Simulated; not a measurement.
**What a change does: single-point calculation on CaNiN**

System: CaNiN (P4₂/mmc, 6 atoms in the cell).
Method of the first run: DFT PBEsol, scalar-relativistic, plane waves, PAW, spin-polarised.

The structure derives from an entry of the Crystallography Open Database. Text and figures count atoms from 1; the logs count them from 0 in places.

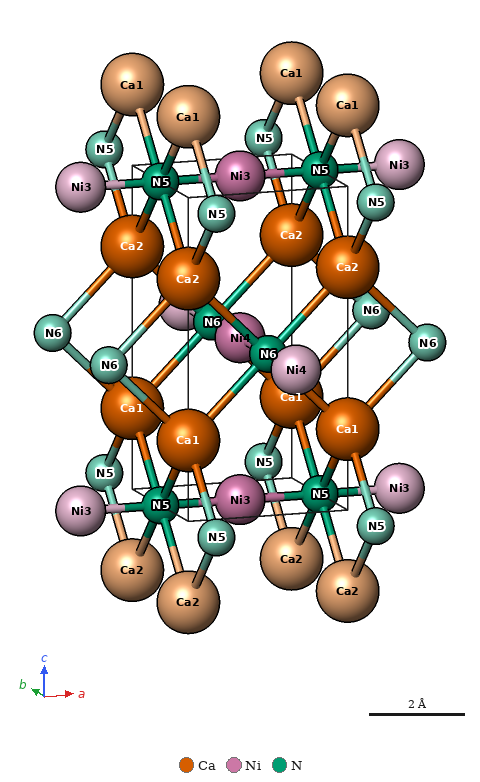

The input geometry (ball-and-stick view of the cell of the calculation, seen slightly off an axis; neighbours outside the cell are drawn fainter; atoms are numbered from 1 in the order of the input). An atom can appear more than once, as a periodic image.

## The input, the first run
```yaml
crystal:
  lattice:
    - [3.5809, 0.0, 0.0]
    - [0.0, 3.5809, 0.0]
    - [0.0, 0.0, 7.0096]
  atoms:
    - { symbol: Ca, position: [0.0, 0.0, 0.25] }
    - { symbol: Ca, position: [0.0, 0.0, 0.75] }
    - { symbol: Ni, position: [0.5, 0.5, 0.0], spin: 0.19 }
    - { symbol: Ni, position: [0.5, 0.5, 0.5], spin: 0.19 }
    - { symbol: "N", position: [0.0, 0.5, 0.0], spin: 0.06 }
    - { symbol: "N", position: [0.5, 0.0, 0.5], spin: 0.06 }
magnetization:
  spin_polarized: true
basis:
  ecutwfc: 420
  fft_grid_basis: typed
kpoints:
  mp_grid: { grid: [8, 8, 4] }
hamiltonian:
  xc: pbesol
  pseudopotentials: { kind: paw }
scf:
  occupations: { method: gaussian, width: 0.05 }
output:
  forces: true
  stress: true
  eigenvalues: true
  bader: true
  write_density: true
  volumetric_format: npy
  populations: true
```

Launched with:
```bash
dft run input.yaml --threads 2 --pin off --max-ram 4096MiB --backend cpu --events-out ev --progress --plain --runs-dir out
```

Hardware: 2 threads of Arm Neoverse N1, 98 GiB of memory available, shared host.

## Output, shortened to warnings, some set-up lines, iterations and results (the first run)
```
Basis set: ecut = 420 eV, 1747 PW (Γ), exchange–correlation on 48×48×96 points (8 copies of the dense FFT grid, shifted against one another)
Symmetry: 16 space group operations
k-points: 45 of 256
Initial density: superposition of atomic densities (chi_scale 0.1, normalization cell, long waves kept (reshape's long-wave potential 0.00 eV rms))
[...]
SCF iter   1: F=—  HF=-15956.218619 eV  |F-HF|=—  |Δ(HF+E_count)|=         —  Δρ=7.16e-2 (↑7.16e-2 ↓5.49e-2)  dr2=1.21e1  dr2_m=1.04e-1  M=0.035 μB ∫|m|=0.094 μB  β_m=0.30  …
SCF iter   2: F=—  HF=-15953.578448 eV  |F-HF|=—  |Δ(HF+E_count)|=    2.64e0  Δρ=3.46e-2 (↑2.76e-2 ↓3.46e-2)  dr2=1.95e0  dr2_m=6.23e-2  M=0.023 μB ∫|m|=0.066 μB  β_m=0.31  …
SCF iter   3: F=—  HF=-15955.170401 eV  |F-HF|=—  |Δ(HF+E_count)|=    1.59e0  Δρ=2.07e-2 (↑1.75e-2 ↓2.07e-2)  dr2=6.95e-1  dr2_m=3.14e-2  M=0.026 μB ∫|m|=0.060 μB  β_m=0.49  …
SCF iter   4: F=—  HF=-15958.057013 eV  |F-HF|=—  |Δ(HF+E_count)|=    2.89e0  Δρ=1.41e-2 (↑1.27e-2 ↓1.41e-2)  dr2=6.31e-1  dr2_m=6.21e-4  M=0.068 μB ∫|m|=0.081 μB  β_m=0.75  …
SCF iter   5: F=—  HF=-15958.736322 eV  |F-HF|=—  |Δ(HF+E_count)|=   6.79e-1  Δρ=4.19e-3 (↑4.19e-3 ↓3.57e-3)  dr2=6.20e-2  dr2_m=1.56e-3  M=0.156 μB ∫|m|=0.169 μB  β_m=0.87  …
[... 9 lines ...]
SCF iter  15: F=—  HF=-15958.741597 eV  |F-HF|=—  |Δ(HF+E_count)|=   5.30e-8  Δρ=9.29e-6 (↑9.29e-6 ↓5.10e-6)  dr2=2.47e-8  dr2_m=3.62e-8  M=0.374 μB ∫|m|=0.429 μB  β_m=0.98  …
SCF iter  16: F=—  HF=-15958.741597 eV  |F-HF|=—  |Δ(HF+E_count)|=  7.69e-10  Δρ=2.84e-6 (↑2.84e-6 ↓1.17e-6)  dr2=6.02e-9  dr2_m=1.82e-9  M=0.374 μB ∫|m|=0.429 μB  β_m=0.87  …
SCF iter  17: F=—  HF=-15958.741597 eV  |F-HF|=—  |Δ(HF+E_count)|=   1.02e-9  Δρ=1.40e-6 (↑1.40e-6 ↓4.88e-7)  dr2=1.63e-9  dr2_m=3.71e-10  M=0.374 μB ∫|m|=0.430 μB  β_m=0.94  …
SCF iter  18: F=-15958.741597 eV  HF=-15958.741597 eV  |F-HF|=3.57e-10  |Δ(HF+E_count)|=  1.64e-10  Δρ=7.47e-7 (↑7.47e-7 ↓2.81e-7)  dr2=4.20e-10  dr2_m=8.34e-11  M=0.374 μB …
SCF 1 converged in 18 iterations: F = -15958.741597 eV  dr2 = 4.20e-10
SCF converged after 18 iterations
Magnetization: 0.3744 μB (33.1872 up, 32.8128 down)
Absolute magnetization: 0.4303 μB (∫|ρ↑−ρ↓|, with the PAW one-centre terms)
Spin contamination: 0.0018 ħ² per cell (⟨S²⟩ above its minimum at these occupations)
Per-site moments (μB) at R_I (Å): [(0.0018939526357223979, 1.033443566444434), (0.0018939526357224024, 1.0334435664444337), (0.13147486165677855, 0.7385606250000001), (0.13147486165677844, 0.7385606250000001), (0.0409817773747399, 0.7385606250000001), (0.04098177737473974, 0.7385606250000001)]
Free energy (F): -15958.741597 eV
Harris-Foulkes:  -15958.741597 eV  (|F-HF|=3.57e-10)
Internal energy: -15958.736452 eV  (E = F + TS)
E sigma→0 (E₀):  -15958.739024 eV
Entropy (-TS):   -0.005145 eV (-0.858 meV/atom)
Fermi energy:    10.300757 eV
--- Per-component energies (eV) ---
  E_band       = -1046.466665
  E_kinetic    = 1378.785800
  E_local      = -11034.604697  (includes V_loc(G=0)·N_el)
  E_nonlocal   = 1491.119505
  E_hartree    = 4519.046543
  E_xc         = -558.879096
  E_vxc        = -710.338183  (∫ρ·V_xc dr)
  E_paw        = -5105.111890  (= ΣΔE_a)
  E_vpaw       = -1209.525512  (= ΣTr[D̂ρ^β])
  E_aug_tail   = 0.001114  (compensation charges beyond the density's cutoff)
  E_ewald      = -6649.782095
  E_core_change = 0.688364  (= ΣΔE_core)
  E_smearing   = -0.005145  (= −TS)
  E_closure    = -0.000000  (closes the sum)
  Σ components = -15958.741597   (vs F -15958.741597, Δ=0.00e0)
--- Forces (eV/Å), atoms counted from 1 ---
  atom   1  Ca    -0.00000000     0.00000000    -0.00000000
  atom   2  Ca     0.00000000     0.00000000     0.00000000
  atom   3  Ni     0.00000000    -0.00000000    -0.00000000
  atom   4  Ni     0.00000000    -0.00000000    -0.00000000
  atom   5  N      0.00000000     0.00000000     0.00000000
  atom   6  N      0.00000000    -0.00000000    -0.00000000
  max |Σ_I F_I| component: 1.56e-28 eV/Å
--- Stress (GPa, compression-positive) ---
       -6.994040       0.000000      -0.000000
        0.000000      -6.994040      -0.000000
       -0.000000      -0.000000      -2.619574
  P = ⅓ Tr σ = -5.5359 GPa (-55.359 kbar)
--- Löwdin populations: 6 sites ---
  site symbol       q [e]    m [muB]
     0     Ca      8.5019    -0.0013
     1     Ca      8.5019    -0.0013
     2     Ni     17.7228     0.1219
     3     Ni     17.7228     0.1219
     4      N      6.2262     0.0713
     5      N      6.2262     0.0713
  spilling = 0.016641 (of n_electrons = 66.000000)
--- Bader charges: 6 sites ---
  site symbol  charge [e]  shift [e]    m [muB]
     0     Ca      1.3832     0.0001     0.0015
     1     Ca      1.3832     0.0001     0.0015
     2     Ni      0.0586     0.0091     0.1282
     3     Ni      0.0585     0.0091     0.1282
[...]
```

For the second run the input was changed thus:
```diff
-    - { symbol: Ni, position: [0.5, 0.5, 0.0], spin: 0.19 }
-    - { symbol: Ni, position: [0.5, 0.5, 0.5], spin: 0.19 }
-    - { symbol: "N", position: [0.0, 0.5, 0.0], spin: 0.06 }
-    - { symbol: "N", position: [0.5, 0.0, 0.5], spin: 0.06 }
+    - { symbol: Ni, position: [0.5, 0.5, 0.0], spin: 2.0 }
+    - { symbol: Ni, position: [0.5, 0.5, 0.5], spin: 2.0 }
+    - { symbol: "N", position: [0.0, 0.5, 0.0] }
+    - { symbol: "N", position: [0.5, 0.0, 0.5] }
-  xc: pbesol
+  xc: pbe
+  elf: true
```

What does this change do to the results?

The total energies belong to different methods, so their difference says nothing on which is more stable or more accurate. The net moment of the cell goes from 0.37 to 0.52 μB. The pressure goes from −5.54 to −0.92 GPa. The functional changes from PBEsol to PBE. The SCF takes 14 iterations against 18.

## Output, shortened to warnings, some set-up lines, iterations and results (the second run)
```
Basis set: ecut = 420 eV, 1747 PW (Γ), exchange–correlation on 48×48×96 points (8 copies of the dense FFT grid, shifted against one another)
Symmetry: 16 space group operations
k-points: 45 of 256
Initial density: superposition of atomic densities (chi_scale 0.1, normalization cell, long waves kept (reshape's long-wave potential 0.00 eV rms))
[...]
SCF iter   1: F=—  HF=-16086.956039 eV  |F-HF|=—  |Δ(HF+E_count)|=         —  Δρ=1.51e-1 (↑1.51e-1 ↓6.51e-2)  dr2=1.09e1  dr2_m=7.97e0  M=0.820 μB ∫|m|=1.351 μB  β_m=0.30  …
SCF iter   2: F=—  HF=-16083.311593 eV  |F-HF|=—  |Δ(HF+E_count)|=    3.64e0  Δρ=9.75e-2 (↑6.96e-2 ↓9.75e-2)  dr2=1.79e0  dr2_m=5.16e0  M=0.709 μB ∫|m|=1.017 μB  β_m=0.47  …
SCF iter   3: F=—  HF=-16084.325956 eV  |F-HF|=—  |Δ(HF+E_count)|=    1.01e0  Δρ=5.00e-2 (↑5.00e-2 ↓4.74e-2)  dr2=5.31e-1  dr2_m=1.79e0  M=0.638 μB ∫|m|=0.890 μB  β_m=0.73  …
SCF iter   4: F=—  HF=-16085.285788 eV  |F-HF|=—  |Δ(HF+E_count)|=   9.60e-1  Δρ=2.74e-2 (↑1.80e-2 ↓2.74e-2)  dr2=1.48e0  dr2_m=1.96e-2  M=0.522 μB ∫|m|=0.621 μB  β_m=0.76  …
SCF iter   5: F=—  HF=-16085.157807 eV  |F-HF|=—  |Δ(HF+E_count)|=   1.28e-1  Δρ=3.60e-3 (↑3.60e-3 ↓3.51e-3)  dr2=6.58e-2  dr2_m=8.69e-4  M=0.550 μB ∫|m|=0.645 μB  β_m=0.72  …
[... 5 lines ...]
SCF iter  11: F=—  HF=-16085.154660 eV  |F-HF|=—  |Δ(HF+E_count)|=   7.10e-8  Δρ=1.20e-5 (↑1.20e-5 ↓5.08e-6)  dr2=1.82e-7  dr2_m=1.91e-8  M=0.524 μB ∫|m|=0.606 μB  β_m=0.99  …
SCF iter  12: F=—  HF=-16085.154660 eV  |F-HF|=—  |Δ(HF+E_count)|=   2.20e-9  Δρ=7.59e-6 (↑2.85e-6 ↓7.59e-6)  dr2=5.88e-8  dr2_m=7.53e-9  M=0.524 μB ∫|m|=0.606 μB  β_m=0.98  …
SCF iter  13: F=—  HF=-16085.154660 eV  |F-HF|=—  |Δ(HF+E_count)|=   5.77e-9  Δρ=6.56e-6 (↑6.56e-6 ↓4.78e-6)  dr2=7.52e-8  dr2_m=9.81e-10  M=0.523 μB ∫|m|=0.605 μB  β_m=0.77  …
SCF iter  14: F=-16085.154660 eV  HF=-16085.154660 eV  |F-HF|=4.15e-8  |Δ(HF+E_count)|=   8.16e-9  Δρ=4.13e-6 (↑4.13e-6 ↓3.87e-6)  dr2=3.99e-8  dr2_m=9.07e-11  M=0.523 μB …
SCF 1 converged in 14 iterations: F = -16085.154660 eV  dr2 = 3.99e-8
SCF converged after 14 iterations
Magnetization: 0.5235 μB (33.2617 up, 32.7383 down)
Absolute magnetization: 0.6068 μB (∫|ρ↑−ρ↓|, with the PAW one-centre terms)
Spin contamination: 0.0037 ħ² per cell (⟨S²⟩ above its minimum at these occupations)
Per-site moments (μB) at R_I (Å): [(0.0024283742212331387, 1.033443566444434), (0.002428374221233172, 1.0334435664444337), (0.18537508829750823, 0.7385606250000001), (0.18537508829750832, 0.7385606250000001), (0.0569685128823402, 0.7385606250000001), (0.05696851288234036, 0.7385606250000001)]
Free energy (F): -16085.154660 eV
Harris-Foulkes:  -16085.154660 eV  (|F-HF|=4.15e-8)
Internal energy: -16085.150556 eV  (E = F + TS)
E sigma→0 (E₀):  -16085.152608 eV
Entropy (-TS):   -0.004104 eV (-0.684 meV/atom)
Fermi energy:    10.462858 eV
--- Per-component energies (eV) ---
  E_band       = -1041.887256
  E_kinetic    = 1381.190402
  E_local      = -11039.052849  (includes V_loc(G=0)·N_el)
  E_nonlocal   = 1486.684822
  E_hartree    = 4528.163422
  E_xc         = -564.920289
  E_vxc        = -714.658546  (∫ρ·V_xc dr)
  E_paw        = -5227.435136  (= ΣΔE_a)
  E_vpaw       = -1212.403900  (= ΣTr[D̂ρ^β])
  E_aug_tail   = 0.001168  (compensation charges beyond the density's cutoff)
  E_ewald      = -6649.782095
  E_smearing   = -0.004104  (= −TS)
  E_closure    = 0.000000  (closes the sum)
  Σ components = -16085.154660   (vs F -16085.154660, Δ=0.00e0)
--- Forces (eV/Å), atoms counted from 1 ---
  atom   1  Ca    -0.00000000     0.00000000    -0.00000000
  atom   2  Ca     0.00000000     0.00000000     0.00000000
  atom   3  Ni     0.00000000    -0.00000000    -0.00000000
  atom   4  Ni     0.00000000    -0.00000000    -0.00000000
  atom   5  N      0.00000000     0.00000000     0.00000000
  atom   6  N      0.00000000    -0.00000000    -0.00000000
  max |Σ_I F_I| component: 8.33e-17 eV/Å
--- Stress (GPa, compression-positive) ---
       -1.755017       0.000000      -0.000000
        0.000000      -1.755017      -0.000000
       -0.000000      -0.000000       0.759867
  P = ⅓ Tr σ = -0.9167 GPa (-9.167 kbar)
--- Löwdin populations: 6 sites ---
  site symbol       q [e]    m [muB]
     0     Ca      8.4932    -0.0010
     1     Ca      8.4932    -0.0010
     2     Ni     17.7213     0.1722
     3     Ni     17.7213     0.1722
     4      N      6.2467     0.0988
     5      N      6.2467     0.0988
  spilling = 0.016326 (of n_electrons = 66.000000)
--- Bader charges: 6 sites ---
  site symbol  charge [e]  shift [e]    m [muB]
     0     Ca      1.3926     0.0001     0.0019
     1     Ca      1.3926     0.0001     0.0019
     2     Ni      0.0662     0.0091     0.1801
     3     Ni      0.0662     0.0091     0.1801
     4      N     -1.4588     0.0089     0.0797
[...]
```

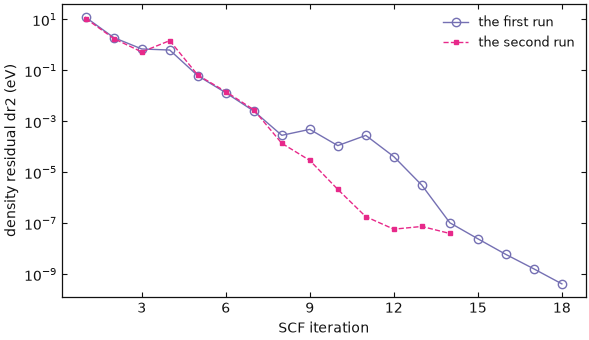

Convergence of the two runs: density residual dr2 against the SCF iteration. The first run takes 18 iterations in all, and the second run takes 14.

## The two runs side by side

```csv
quantity,the first run,the second run
outcome,converged,converged
free energy per atom (eV),−2659.7903,−2680.8591
"energy per atom, smearing taken to zero (eV)",−2659.7898,−2680.8588
gap on the mesh (eV),0.00,0.00
net moment of the cell (μB),0.37,0.52
absolute moment of the cell (μB),0.43,0.61
pressure (GPa),−5.54,−0.92
largest force (eV/Å),0.000,0.000
SCF iterations,18,14
irreducible k-points,45,45
plane waves at Γ,1747,1747
wall time (shared host),69 s,65 s
```
